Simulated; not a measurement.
# Geometry relaxation, with input and output: AlGaN2

System: AlGaN2 (P-4m2, 4 atoms in the cell).
Method: DFT r2SCAN, scalar-relativistic, plane waves, PAW, no spin polarisation.

The structure derives from a Materials Project entry.

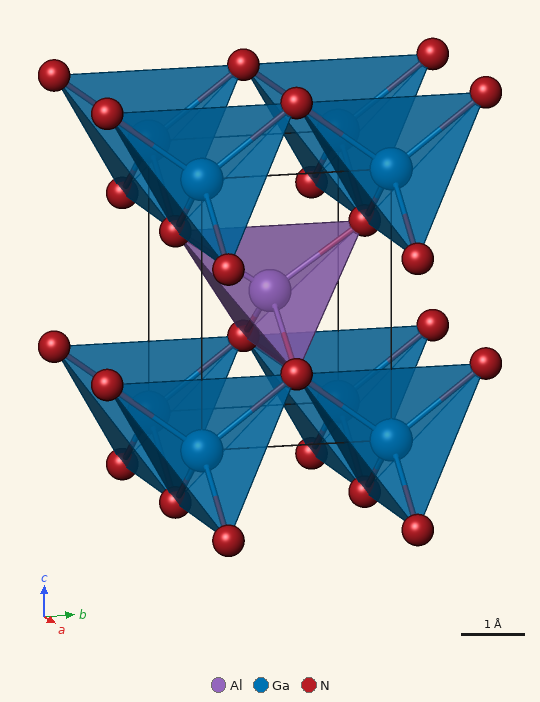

The input geometry (polyhedral view of the cell of the calculation, seen slightly off an axis; polyhedra are completed across the faces of the cell).

Summary:

- outcome: converged
- space group (tolerance 0.01 Å): P-4m2 (115)
- electrons treated: 26
- free energy: −5104.8080 eV
- Fermi energy: 9.857 eV
- gap on the k-point mesh: 3.37 eV
- pressure: 0.01 GPa
- final volume: 43.56 Å³
- largest force (length of the vector) at the end: under 0.001 eV/Å
- final cell: a = 3.139 Å, b = 3.139 Å, c = 4.422 Å, α = 90.00°, β = 90.00°, γ = 90.00°
- hardware: 1 thread of Arm Neoverse V2, 128 GiB of memory available, shared host
- wall time: 44 s
- peak memory: 0.46 GiB

Input:
```yaml
crystal:
  lattice:
    - [3.1408770487, 0.0, 0.0]
    - [0.0, 3.1408770487, 0.0]
    - [0.0, 0.0, 4.42383794]
  atoms:
    - { symbol: Al, position: [0.5, 0.5, 0.5] }
    - { symbol: Ga, position: [0.0, 0.0, 0.0] }
    - { symbol: "N", position: [0.5, 0.0, 0.73826481] }
    - { symbol: "N", position: [0.0, 0.5, 0.26173519] }
basis:
  ecutwfc: 500
kpoints:
  mp_grid: { grid: [8, 8, 6] }
hamiltonian:
  xc: r2scan
scf:
  occupations: { method: gaussian, width: 0.02 }
output:
  forces: true
  stress: true
  eigenvalues: true
relax:
  adjacent_minimum: "off"
  f_tol: 0.005
  max_steps: 80
  cell: { stress_tol: 0.05 }
```

Launched with:
```bash
dft run input.yaml --threads 1 --pin off --max-ram 2560MiB --backend cpu --events-out ev --progress --plain --runs-dir out
```

The program's output:
```
Engine: dft, aarch64-unknown-linux-gnu
Pseudopotentials: kind: paw
Pseudopotential: Al, paw, valence charge 3, recommended cutoff 500 eV (meta_gga), Al.paw
Pseudopotential: Ga, paw, valence charge 13, recommended cutoff 500 eV (meta_gga), Ga.paw
Pseudopotential: N, paw, valence charge 5, recommended cutoff 500 eV (meta_gga), N.paw
Functional definition: r2SCAN
  parameter k0 = 0.174
  parameter k1 = 0.065
  parameter a1 = 4.9479
  exchange = r2scan_x(k0 = k0, k1 = k1, a1 = a1)
  correlation = r2scan_c
Crystal: 4 atoms, lattice volume = 43.642 Å³
Basis set: ecut = 500 eV, 1093 PW (Γ), exchange–correlation on 96×96×144 points (64 copies of the dense FFT grid, shifted against one another)
Bands: 17, of which v1, the nominal top of the filled ones, is band 13 counted from 1 (12 counted from 0)
Symmetry: 8 space group operations
Space group: P-4m2 (ITA 115), of the structure as read, at distance tolerance 3.5e-5 Å
k-points: 60 of 384 (time reversal used)
Non-local potential: Al, projectors of the file, l = 0: 2, l = 1: 2, l = 2: 1
Non-local potential: Ga, projectors of the file, l = 0: 2, l = 1: 2, l = 2: 3, l = 3: 1
Non-local potential: N, projectors of the file, l = 0: 2, l = 1: 2, l = 2: 1
PAW form: soft (Blöchl's): semilocal exchange-correlation on the pseudo side does not see the compensation charge
PAW frozen core: Al, regenerated for the run's functional (the file was generated under x = pbe(κ = 0.804, μ = 0.2195149727645171), c = pbe(β = 0.06672455060314922))
PAW frozen core: Ga, regenerated for the run's functional (the file was generated under x = pbe(κ = 0.804, μ = 0.2195149727645171), c = pbe(β = 0.06672455060314922))
PAW frozen core: N, regenerated for the run's functional (the file was generated under x = pbe(κ = 0.804, μ = 0.2195149727645171), c = pbe(β = 0.06672455060314922))
PAW one-centre angular grid: Al, 302 points (default); XC on 160 Gauss nodes
PAW one-centre angular grid: Ga, 590 points (default); XC on 160 Gauss nodes
PAW one-centre angular grid: N, 302 points (default); XC on 160 Gauss nodes
Initial density: superposition of atomic densities (neutral atoms: chi_scale 0, normalization atom), corrected by the library's trained network
Initial wavefunctions: pseudopotential atomic-orbital guess
Functional: x = r2scan, c = r2scan; τ floored in thin density (d = 2e-4 eV/Å³)
SCF iter   1: F=—  HF=-5104.706614 eV  |F-HF|=—  |Δ(HF+E_count)|=         —  Δρ=9.77e-3  dr2=2.44e-2  dr2_τ=2.48e-1  ethr=1.77e-3  ⟨swp⟩=6.0  Hψ=5373  notcnv=0
preconditioner: auto → none  [insulator: Δε(μ)=3.297 eV  Ē_g=16.740 eV  σ=0.020 eV  W_gap=1.00  n_scr=14 (ndim 8)  ℏωp=28.7 eV  f_vac=0.000  D(μ)=0.00/eV (n_scr^D=0)  ε∞_Penn≈3.9]
SCF iter   2: F=—  HF=-5104.807721 eV  |F-HF|=—  |Δ(HF+E_count)|=   1.01e-1  Δρ=4.40e-3  dr2=4.74e-3  dr2_τ=1.83e-4  ethr=9.39e-5  ⟨swp⟩=3.0  Hψ=2740  notcnv=0
SCF iter   3: F=—  HF=-5104.807582 eV  |F-HF|=—  |Δ(HF+E_count)|=   1.39e-4  Δρ=2.68e-3  dr2=1.14e-3  dr2_τ=6.55e-5  ethr=1.82e-5  ⟨swp⟩=2.0  Hψ=1923  notcnv=0
SCF iter   4: F=—  HF=-5104.807579 eV  |F-HF|=—  |Δ(HF+E_count)|=   3.09e-6  Δρ=5.89e-4  dr2=1.68e-4  dr2_τ=4.98e-5  ethr=4.38e-6  ⟨swp⟩=2.0  Hψ=1924  notcnv=0
SCF iter   5: F=—  HF=-5104.807541 eV  |F-HF|=—  |Δ(HF+E_count)|=   3.84e-5  Δρ=1.32e-4  dr2=7.15e-6  dr2_τ=4.16e-7  ethr=6.47e-7  ⟨swp⟩=2.2  Hψ=1738  notcnv=0
SCF iter   6: F=—  HF=-5104.807537 eV  |F-HF|=—  |Δ(HF+E_count)|=   3.74e-6  Δρ=7.88e-5  dr2=2.82e-6  dr2_τ=1.62e-7  ethr=2.75e-8  ⟨swp⟩=2.0  Hψ=1779  notcnv=0
SCF iter   7: F=—  HF=-5104.807537 eV  |F-HF|=—  |Δ(HF+E_count)|=   3.12e-7  Δρ=3.77e-5  dr2=6.44e-7  dr2_τ=8.27e-9  ethr=1.08e-8  ⟨swp⟩=2.0  Hψ=1374  notcnv=0
SCF iter   8: F=-5104.807537 eV  HF=-5104.807537 eV  |F-HF|=3.60e-8  |Δ(HF+E_count)|=   1.01e-7  Δρ=1.17e-5  dr2=6.29e-8  dr2_τ=1.23e-9  ethr=3.85e-10  ⟨swp⟩=3.0  Hψ=3813  notcnv=0
SCF 1 converged in 8 iterations: F = -5104.807537 eV  dr2 = 6.29e-8
  greatest PAW one-centre occupation: 0.995 electrons in one spin orbital (limit 2), on the Ga atom at site 1 (counted from 0), in its partial waves of l = 2
relax step   1: F+E_penalty+E_count = -5104.80753665 eV  Δ(F+E_penalty+E_count) = +0.000e0 eV  max|allowed force component| = 9.319e-2 eV/Å  Δτ_max = 0.0000 Å  P = -0.369 GPa  Ω = 43.642 Å³  (8 SCF iters, dr2 threshold 1.00e-7 eV, accepted)
Crystal: 4 atoms, lattice volume = 43.591 Å³
Initial density: handed on by an earlier stage of this run
Initial wavefunctions: those handed on with the density
iter 1 solved again at ethr=2.65e-7 eV; its pass at ethr=3.10e-3 eV (dr2=6.89e-5 eV) is discarded
SCF iter   1: F=—  HF=-5104.807909 eV  |F-HF|=—  |Δ(HF+E_count)|=         —  Δρ=3.40e-4  dr2=7.22e-5  dr2_τ=2.17e-4  ethr=2.65e-7  ⟨swp⟩=1.6  Hψ=4935  notcnv=0
preconditioner: auto → none  [insulator: Δε(μ)=3.363 eV  Ē_g=16.641 eV  σ=0.020 eV  W_gap=1.00  n_scr=14 (ndim 8)  ℏωp=28.7 eV  f_vac=0.000  D(μ)=0.00/eV (n_scr^D=0)  ε∞_Penn≈4.0]
SCF iter   2: F=—  HF=-5104.807916 eV  |F-HF|=—  |Δ(HF+E_count)|=   6.34e-6  Δρ=9.21e-5  dr2=2.30e-6  dr2_τ=1.45e-6  ethr=2.65e-7  ⟨swp⟩=2.3  Hψ=1579  notcnv=0
SCF iter   3: F=—  HF=-5104.807916 eV  |F-HF|=—  |Δ(HF+E_count)|=   1.79e-8  Δρ=4.37e-5  dr2=4.05e-7  dr2_τ=1.35e-8  ethr=1.54e-9  ⟨swp⟩=5.0  Hψ=4628  notcnv=0
SCF iter   4: F=-5104.807916 eV  HF=-5104.807916 eV  |F-HF|=5.44e-8  |Δ(HF+E_count)|=   2.50e-7  Δρ=1.34e-5  dr2=3.52e-8  dr2_τ=2.29e-9  ethr=1.54e-9  ⟨swp⟩=5.0  Hψ=4220  notcnv=0
SCF 2 converged in 4 iterations: F = -5104.807916 eV  dr2 = 3.52e-8
relax step   2: F+E_penalty+E_count = -5104.80791572 eV  Δ(F+E_penalty+E_count) = -3.791e-4 eV  max|allowed force component| = 3.925e-2 eV/Å  Δτ_max = 0.0021 Å  P = -0.134 GPa  Ω = 43.591 Å³  energy of the carried Pulay correction = +2.217e-5 eV  (4 SCF iters, dr2 threshold 4.00e-7 eV, accepted)
Crystal: 4 atoms, lattice volume = 43.562 Å³
iter 1 solved again at ethr=1.23e-7 eV; its pass at ethr=3.10e-3 eV (dr2=3.20e-5 eV) is discarded
SCF iter   1: F=—  HF=-5104.808000 eV  |F-HF|=—  |Δ(HF+E_count)|=         —  Δρ=2.27e-4  dr2=3.40e-5  dr2_τ=1.12e-4  ethr=1.23e-7  ⟨swp⟩=1.8  Hψ=4990  notcnv=0
preconditioner: auto → none  [insulator: Δε(μ)=3.369 eV  Ē_g=16.646 eV  σ=0.020 eV  W_gap=1.00  n_scr=14 (ndim 8)  ℏωp=28.7 eV  f_vac=0.000  D(μ)=0.00/eV (n_scr^D=0)  ε∞_Penn≈4.0]
SCF iter   2: F=—  HF=-5104.808002 eV  |F-HF|=—  |Δ(HF+E_count)|=   1.75e-6  Δρ=6.56e-5  dr2=1.22e-6  dr2_τ=5.35e-7  ethr=1.23e-7  ⟨swp⟩=2.0  Hψ=1380  notcnv=0
SCF iter   3: F=—  HF=-5104.808002 eV  |F-HF|=—  |Δ(HF+E_count)|=   2.00e-8  Δρ=3.32e-5  dr2=2.29e-7  dr2_τ=7.49e-9  ethr=3.70e-10  ⟨swp⟩=5.4  Hψ=4685  notcnv=0
SCF iter   4: F=-5104.808002 eV  HF=-5104.808002 eV  |F-HF|=3.66e-8  |Δ(HF+E_count)|=   1.49e-7  Δρ=1.08e-5  dr2=2.41e-8  dr2_τ=7.78e-10  ethr=3.70e-10  ⟨swp⟩=4.0  Hψ=3525  notcnv=0
SCF 3 converged in 4 iterations: F = -5104.808002 eV  dr2 = 2.41e-8
relax step   3: F+E_penalty+E_count = -5104.80800230 eV  Δ(F+E_penalty+E_count) = -8.659e-5 eV  max|allowed force component| = 3.233e-4 eV/Å  Δτ_max = 0.0015 Å  P = +0.006 GPa  Ω = 43.562 Å³  energy of the carried Pulay correction = +3.527e-5 eV  (4 SCF iters, dr2 threshold 9.63e-8 eV, accepted)
Initial wavefunctions: pseudopotential atomic-orbital guess (no wavefunctions were taken with the density)
iter 1 solved again at ethr=2.19e-8 eV; its pass at ethr=3.10e-3 eV (dr2=5.69e-6 eV) is discarded
SCF iter   1: F=—  HF=-5104.807969 eV  |F-HF|=—  |Δ(HF+E_count)|=         —  Δρ=1.30e-5  dr2=3.24e-8  dr2_τ=2.58e-9  ethr=2.19e-8  ⟨swp⟩=3.0  Hψ=8367  notcnv=0
preconditioner: auto → none  [insulator: Δε(μ)=3.369 eV  Ē_g=16.645 eV  σ=0.020 eV  W_gap=1.00  n_scr=14 (ndim 8)  ℏωp=28.7 eV  f_vac=0.000  D(μ)=0.00/eV (n_scr^D=0)  ε∞_Penn≈4.0]
SCF iter   2: F=—  HF=-5104.807968 eV  |F-HF|=—  |Δ(HF+E_count)|=   4.28e-7  Δρ=4.96e-6  dr2=4.27e-9  dr2_τ=5.35e-10  ethr=1.25e-10  ⟨swp⟩=2.0  Hψ=1786  notcnv=0
SCF iter   3: F=—  HF=-5104.807968 eV  |F-HF|=—  |Δ(HF+E_count)|=   1.02e-9  Δρ=2.81e-6  dr2=1.23e-9  dr2_τ=8.22e-11  ethr=1.64e-11  ⟨swp⟩=2.0  Hψ=1742  notcnv=0
SCF iter   4: F=—  HF=-5104.807968 eV  |F-HF|=—  |Δ(HF+E_count)|=   1.04e-9  Δρ=1.32e-6  dr2=3.88e-10  dr2_τ=5.11e-11  ethr=4.73e-12  ⟨swp⟩=2.0  Hψ=1389  notcnv=0
SCF iter   5: F=-5104.807968 eV  HF=-5104.807968 eV  |F-HF|=4.55e-12  |Δ(HF+E_count)|=  8.46e-11  Δρ=2.38e-7  dr2=1.12e-11  dr2_τ=4.84e-13  ethr=1.00e-12  ⟨swp⟩=2.8  Hψ=3973  notcnv=0
SCF 4 converged in 5 iterations: F = -5104.807968 eV  dr2 = 1.12e-11
relax step   4: F+E_penalty+E_count = -5104.80796825 eV  Δ(F+E_penalty+E_count) = +3.405e-5 eV  max|allowed force component| = 4.360e-4 eV/Å  Δτ_max = 0.0000 Å  P = +0.006 GPa  Ω = 43.562 Å³  stress off target by 1.12e-2 GPa  SCF on the basis re-selected at this cell (its energy is not comparable with the rows above)  (5 SCF iters)
```

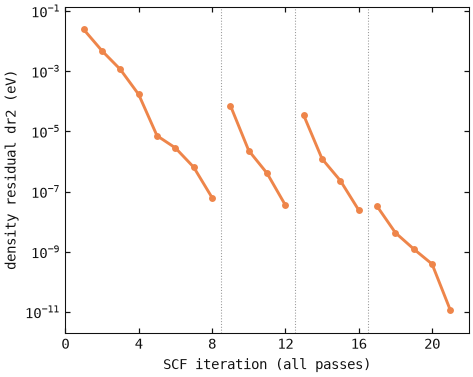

Convergence of the self-consistent field: density residual dr2 against the SCF iteration. The dotted lines part the SCF passes of the relaxation: geometry steps, rejected trials and re-solves on a re-selected basis. The passes take 8, 4, 4 and 5 iterations.

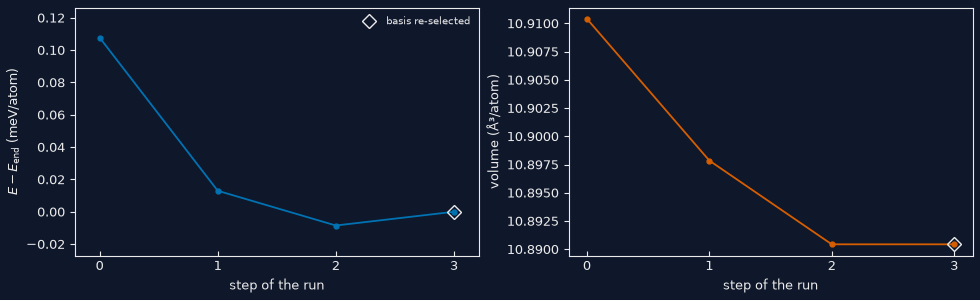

Progress of the relaxation, step by step (the first geometry is step 0 here and step 1 in the log). No atom moves by more than 0.005 Å relative to the cell. Cell: a = b 3.141 → 3.139 Å (−0.1 %), c 4.424 → 4.422 Å (0.0 %). Volume −0.2 %. The space group stays P-4m2 (No. 115). The energy falls by 0.1 meV per atom in 2 geometry steps. The largest force component goes from 0.093 to 0.00044 eV/Å. The pressure goes from −0.37 to 0.01 GPa. A last SCF at the same geometry on a re-selected plane-wave basis shifts the energy by +0.0 meV per atom.

```
basis re-selected at this cell: Δ(F+E_penalty+E_count) = +3.405e-5 eV, ΔP = -0.000 GPa vs the last step (what re-selecting the basis moved, of the pressure what is left beyond the Pulay correction that the steps carried, after the strain that the cell walked since its last selection, with what the two solves' SCF thresholds leave and, on support functions, any second-order correction that the steps lacked; it is no measure of the basis error at this ecutwfc). This SCF's stress stands 1.12e-2 GPa from its target on what of the cell is left free (relax.cell.stress_tol is 5.00e-2 GPa) and its largest allowed force component is 4.36e-4 eV/Å (relax.f_tol is 5.00e-3 eV/Å): within both
SCF converged after 5 iterations
Free energy (F): -5104.807968 eV
Harris-Foulkes:  -5104.807968 eV  (|F-HF|=4.55e-12)
Internal energy: -5104.807968 eV  (E = F + TS)
E sigma→0 (E₀):  -5104.807968 eV
Fermi energy:    9.856503 eV
--- Per-component energies (eV) ---
  E_band       = -12.147496
  E_kinetic    = 407.548125
  E_local      = -2470.863600  (includes V_loc(G=0)·N_el)
  E_nonlocal   = 530.697226
  E_hartree    = 1122.349929
  E_xc         = -220.607367
  E_vxc        = -262.772225  (∫ρ·V_xc dr)
  E_paw        = -2739.689573  (= ΣΔE_a)
  E_vpaw       = -475.704415  (= ΣTr[D̂ρ^β])
  E_aug_tail   = -0.000015  (compensation charges beyond the density's cutoff)
  E_vtau       = 14.247529  (kinetic-family band-sum trace: ∫τ·v_τ [+ j·A + Jᵃ·Aᵃ] dr)
  E_ewald      = -1733.470387
  E_core_change = -0.772307  (= ΣΔE_core)
  E_smearing   = -0.000000  (= −TS)
  E_closure    = 0.000000  (closes the sum)
  Σ components = -5104.807968   (vs F -5104.807968, Δ=0.00e0)
--- Forces (eV/Å), atoms counted from 1 ---
  atom   1  Al    -0.00000000     0.00000000     0.00000000
  atom   2  Ga    -0.00000000     0.00000000     0.00000000
  atom   3  N      0.00000000    -0.00000000     0.00043598
  atom   4  N      0.00000000    -0.00000000    -0.00043598
  max |Σ_I F_I| component: 9.02e-17 eV/Å
--- Stress (GPa, compression-positive) ---
        0.003271      -0.000000      -0.000000
       -0.000000       0.003271      -0.000000
       -0.000000      -0.000000       0.011230
  P = ⅓ Tr σ = 0.0059 GPa (0.059 kbar)
--- Band table (eV; the first three rows and the last of 60) ---
  k-point 0: bands = ["-8.1273", "-6.5655", "-5.2171", "-5.2171", "-5.1504", "-4.9969", "-4.1001", "2.5626", "5.7779", "5.7779", "7.9585", "8.1719", "8.1719", "11.5410", "12.2604", "16.5610", "20.2805"]
  k-point 1: bands = ["-8.0093", "-6.6188", "-5.2190", "-5.2190", "-5.1472", "-4.9969", "-4.3131", "2.8852", "5.9021", "5.9021", "7.3833", "7.9900", "7.9900", "12.1041", "12.6960", "16.7108", "19.8064"]
  k-point 2: bands = ["-7.6903", "-6.8061", "-5.2228", "-5.2228", "-5.1348", "-4.9968", "-4.7189", "3.6524", "6.2399", "6.2399", "6.3092", "7.5405", "7.5405", "13.2153", "13.6587", "17.0124", "18.6566"]
  k-point 59: bands = ["-6.5794", "-6.5794", "-5.1996", "-5.0498", "-5.0151", "-3.8222", "-3.8222", "2.9564", "3.7604", "4.1481", "4.8245", "4.9319", "4.9319", "14.9582", "14.9582", "17.8327", "19.8858"]
--- Relaxed structure (3 steps of the walk, 3 accepted, 1 SCFs on fresh bases) ---
  F+E_penalty+E_count = -5104.80796825 eV   max|allowed force component| = 4.360e-4 eV/Å   (the final SCF, on the basis selected at the relaxed cell)
  cell:  # Å, volume = 43.5618 Å³
    - [3.1385264252877914, -1.0738354706139645e-35, -1.0308820517894058e-33]
    - [-1.0738354706139645e-35, 3.1385264252877914, 0.0]
    - [-1.4519686895284799e-33, 0.0, 4.4223567421553795]
  atoms:
    - { symbol: Al, position: [0.49999999999999994, 0.49999999999999994, 0.5] }
    - { symbol: Ga, position: [-5.748583261514006e-35, 3.2133441834558897e-86, -2.4508180163704286e-20] }
    - { symbol: N, position: [0.49999999999999994, 1.169867650199714e-69, 0.7390831725843382] }
    - { symbol: N, position: [1.9161944205046655e-35, 0.49999999999999994, 0.2609168274156618] }
```

Trajectory as extended XYZ (Å, eV, eV/Å), 4 frames, from step=1 to step=4:
```
4
Lattice="3.1409 0.0000 0.0000 0.0000 3.1409 0.0000 0.0000 0.0000 4.4238" Properties=species:S:1:pos:R:3:forces:R:3 step=1 energy=-5104.80754 pressure_GPa=-0.37
Al    1.5704    1.5704    2.2119    0.0000   0.0000   0.0000
Ga    0.0000    0.0000    0.0000    0.0000   0.0000   0.0000
N     1.5704    0.0000    3.2660    0.0000   0.0000   0.0932
N     0.0000    1.5704    1.1579    0.0000   0.0000  -0.0932
4
Lattice="3.1396 0.0000 0.0000 0.0000 3.1396 0.0000 0.0000 0.0000 4.4224" Properties=species:S:1:pos:R:3:forces:R:3 step=2 energy=-5104.80792 pressure_GPa=-0.13
Al    1.5698    1.5698    2.2112    0.0000   0.0000   0.0000
Ga    0.0000    0.0000    0.0000    0.0000   0.0000   0.0000
N     1.5698    0.0000    3.2670    0.0000   0.0000   0.0392
N     0.0000    1.5698    1.1554    0.0000   0.0000  -0.0392
4
Lattice="3.1385 0.0000 0.0000 0.0000 3.1385 0.0000 0.0000 0.0000 4.4224" Properties=species:S:1:pos:R:3:forces:R:3 step=3 energy=-5104.80800 pressure_GPa=0.01
Al    1.5693    1.5693    2.2112    0.0000   0.0000   0.0000
Ga    0.0000    0.0000    0.0000    0.0000   0.0000   0.0000
N     1.5693    0.0000    3.2685    0.0000   0.0000   0.0003
N     0.0000    1.5693    1.1539    0.0000   0.0000  -0.0003
4
Lattice="3.1385 0.0000 0.0000 0.0000 3.1385 0.0000 0.0000 0.0000 4.4224" Properties=species:S:1:pos:R:3:forces:R:3 step=4 energy=-5104.80797 pressure_GPa=0.01
Al    1.5693    1.5693    2.2112    0.0000   0.0000   0.0000
Ga    0.0000    0.0000    0.0000    0.0000   0.0000   0.0000
N     1.5693    0.0000    3.2685    0.0000   0.0000   0.0004
N     0.0000    1.5693    1.1539    0.0000   0.0000  -0.0004
```
